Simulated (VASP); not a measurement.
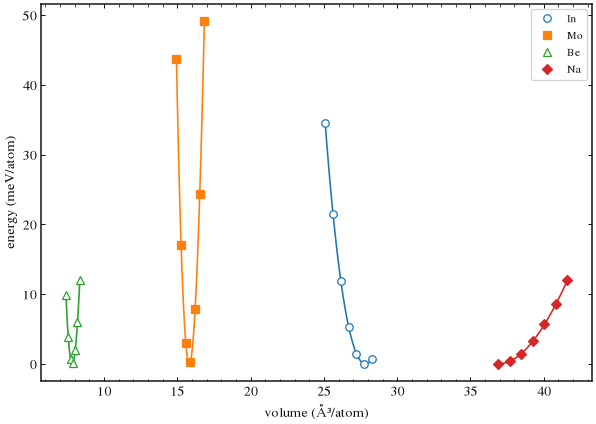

Plotted: energy against volume, with one curve for each element, for Be, In, Mo and Na (all in space group Im-3m (No. 229)).

How it was computed, with VASP 6.6.1: plane-wave DFT, no spin polarisation; energies at scaled volumes of the given cell, shape and fractions fixed, counted from the fit's minimum, third-order Birch-Murnaghan fit. Level: PBE.

- occupations: Fermi–Dirac
- smearing width: 0.05 eV
- potentials: VASP PAW PBE potentials, recommended
- wave cutoff: 520 eV

Settings that differ: In: k mesh 10×10×10; Mo: k mesh 12×12×12; Be: k mesh 15×15×15; Na: k mesh 9×9×9.

**Order the curves by fitted equilibrium volume, smallest first.**

Be 7.828, Mo 15.813, In 27.830, Na 36.945 Å³/atom.

**Order the curves by fitted bulk modulus, smallest first.**

Na 7.9, In 33.5, Be 124.3, Mo 261.8 GPa.

Note: the fit and the printed pressures may not fully agree, or the minimum may lie near the end of the range (Na).

The computed values:

In:
```
volume (Å³/atom)  energy (meV/atom)
           25.08              34.59
           25.62              21.55
           26.15              11.92
           26.69               5.34
           27.22               1.46
           27.75               0.02
           28.29               0.76
```

Mo:
```
volume (Å³/atom)  energy (meV/atom)
           14.94              43.72
           15.26              17.07
           15.57               3.03
           15.89               0.31
           16.21               7.79
           16.53              24.39
           16.85              49.20
```

Be:
```
volume (Å³/atom)  energy (meV/atom)
          7.3989               9.88
          7.5563               3.84
          7.7137               0.66
          7.8712               0.09
          8.0286               1.93
          8.1860               5.96
          8.3434              12.01
```

Na:
```
volume (Å³/atom)  energy (meV/atom)
           36.90               0.00
           37.69               0.36
           38.47               1.46
           39.26               3.24
           40.04               5.64
           40.83               8.59
           41.61              12.03
```

Wall-clock times: PBE single point (4 runs), 2.2 to 19 s each; PBE equation of state (28 runs), 2.8 s to 1.8 min each. They ran on one MPI rank of various AMD EPYC and Intel Xeon processors. Launch command: `mpirun -np 1 vasp_std > vasp.out`. Each time covers all that its run computed. The hosts were shared with other jobs, which can slow a run.
